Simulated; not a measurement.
Here is a crystal structure:

```yaml
crystal:
  lattice:
    - [3.82400, 0.00000, 0.00000]
    - [0.00000, 3.82400, 0.00000]
    - [0.00000, 0.00000, 8.56383]
  atoms:
    - { symbol: Ti, position: [0.00000, 0.00000, 0.00000] }
    - { symbol: Al, position: [0.50000, 0.50000, 0.00000] }
    - { symbol: Al, position: [0.50000, 0.00000, 0.25000] }
    - { symbol: Al, position: [0.00000, 0.50000, 0.25000] }
    - { symbol: Ti, position: [0.50000, 0.50000, 0.50000] }
    - { symbol: Al, position: [0.00000, 0.00000, 0.50000] }
    - { symbol: Al, position: [0.00000, 0.50000, 0.75000] }
    - { symbol: Al, position: [0.50000, 0.00000, 0.75000] }
```

What crystal do these data define?

Formula: TiAl$_{3}$. Its lattice is body-centred tetragonal, its space group I4/mmm (No. 139). With Z = 2, the cell contains 2 Ti, 6 Al. Each Ti atom is coordinated by twelve Al in a distorted cuboctahedral arrangement at 2.70 to 2.87 Å. Al is linked to eight Al and four Ti in a distorted cuboctahedral arrangement (2.70 to 2.87 Å to Al, 2.70 to 2.87 Å to Ti). The bonds build a three-dimensional framework.

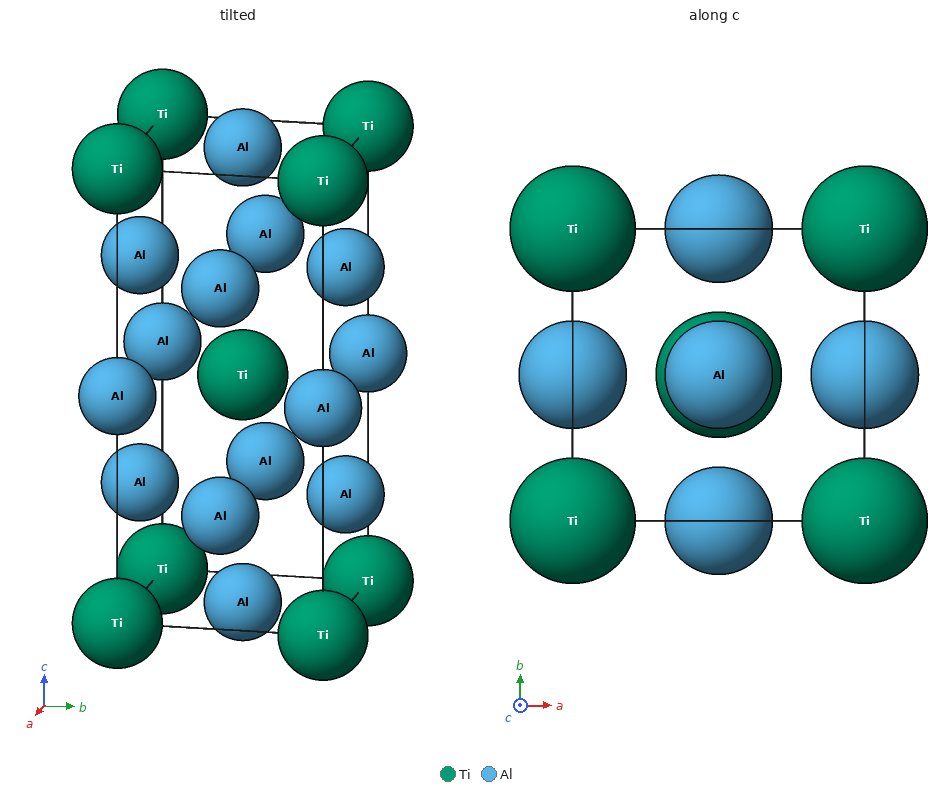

Spheres-only representation of a periodic structure, projected slightly off an axis and along the c axis. Thin lines show the conventional unit cell, with boundary atoms drawn in all their periodic places. Colours: titanium teal, aluminium blue.

The cell started as a structure based on an entry of the Materials Project. Earlier steps of the study, as a rule a relaxation of our own, may have changed the cell and positions, so they can lie some per cent off the listed ones. An electronic-structure calculation with the program was run on it.

Time and hardware: the r2SCAN single point behind this (4 atoms in its input) took 42 s of wall time on 2 threads of Intel Xeon at 2.5 GHz (Skylake/Cascade Lake), with a peak memory of 0.85 GiB. Command: `dft run input.yaml --threads 2 --pin off --max-ram 5120MiB --backend cpu --events-out ev --progress --plain --runs-dir out`. The host was shared, and the program was a development build.
